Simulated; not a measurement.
Start from this file.

```xyz
12
Lattice="3.8838 0.0000 0.0000 -1.9419 3.3635 0.0000 0.0000 0.0000 19.2176" Properties=species:S:1:pos:R:3 pbc="T T T"
Ga    0.0000    2.2423    6.5302
Ga    1.9419    1.1212    3.2055
As    0.0000    2.2423    2.3308
As    1.9419    1.1212    5.6508
Ga    0.0000    2.2423   12.8119
Ga    1.9419    1.1212    9.6676
P     0.0000    2.2423    8.8914
P     1.9419    1.1212   12.0354
Ga    0.0000    2.2423   19.0956
Ga    1.9419    1.1212   15.9562
P     0.0000    2.2423   15.1796
P     1.9419    1.1212   18.3251
```

> Characterise the structure given above.

The solid is Ga3AsP2. The structure has P3m1 (No. 156) symmetry and a primitive hexagonal lattice. Content of the cell: 6 Ga, 2 As, 4 P (Z = 2). Each As atom has four Ga in a tetrahedral arrangement at 2.41 to 2.45 Å around it. About every P there are four Ga in a tetrahedral arrangement at 2.36 to 2.37 Å. With all contacts inside bonding distance counted, the coordination numbers are Ga 4. The bonds build a three-dimensional framework.

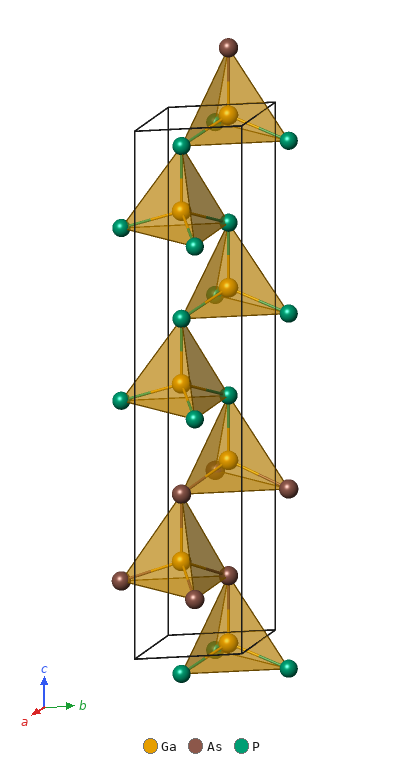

Figure: polyhedral view slightly off an axis. Thin lines show the conventional unit cell, with boundary atoms drawn in all their periodic places. Some atoms of the next cells are drawn as well.

Origin of the cell: a structure based on an entry of the Materials Project. Atoms and cell were optimised with DFT PBEsol, scalar-relativistic, plane waves, PAW.

Time and hardware: the PBEsol cell relaxation behind this (12 atoms in its input) needed 3.2 min on 2 threads of Arm Neoverse V2, with a peak memory of 0.88 GiB. Command: `dft run input.yaml --threads 2 --pin off --max-ram 5120MiB --backend cpu --events-out ev --progress --plain --runs-dir out`. The host was shared, and the program was a development build.
